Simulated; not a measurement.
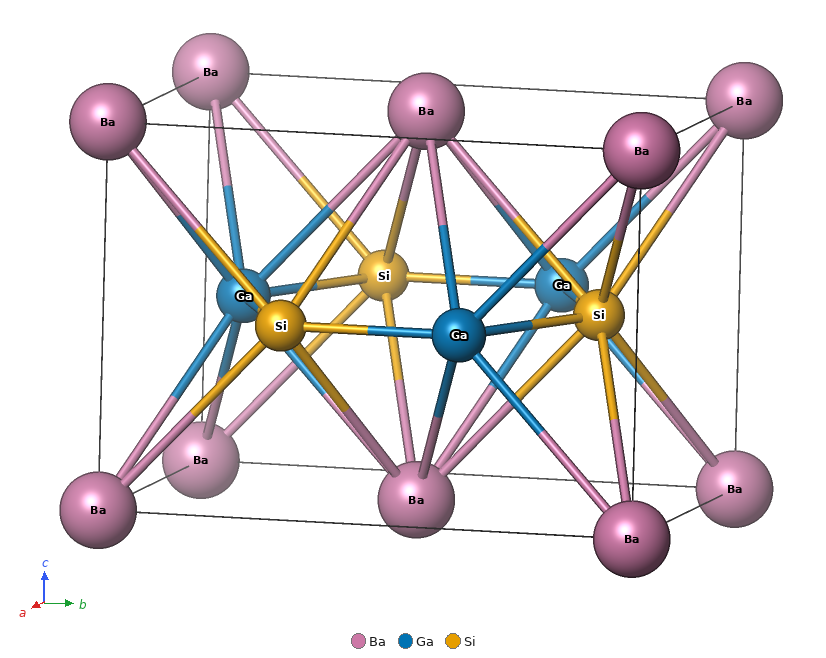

View slightly off an axis, drawn as a ball-and-stick model. The lines enclose the conventional unit cell; boundary atoms appear with their images.

Determine the stoichiometry.

Answer. BaGaSi. The cell holds 2 Ba, 2 Ga, 2 Si, counting shared atoms by their share.

State the lattice type.

Answer. Base-centred monoclinic.

Space group?

Answer. C2 (No. 5), with Ba on 2a, Ga on 2b and Si on 2b.

How do the bonded atoms link up through the crystal?

Answer. With all bonds counted the structure is a three-dimensional framework. Leaving out the bonds to Ba, what remains is GaSi layers parallel to (001).

Its origin is a structure listed in the Materials Project. Later steps of the study changed the cell or its atoms. The atoms were relaxed in a fixed cell with the program, DFT PBEsol, scalar-relativistic, plane waves, PAW.

Cost: the PBEsol relaxation behind this (3 atoms in its input) took 87 s of wall time on one thread (processor not recorded). The program was a development build.
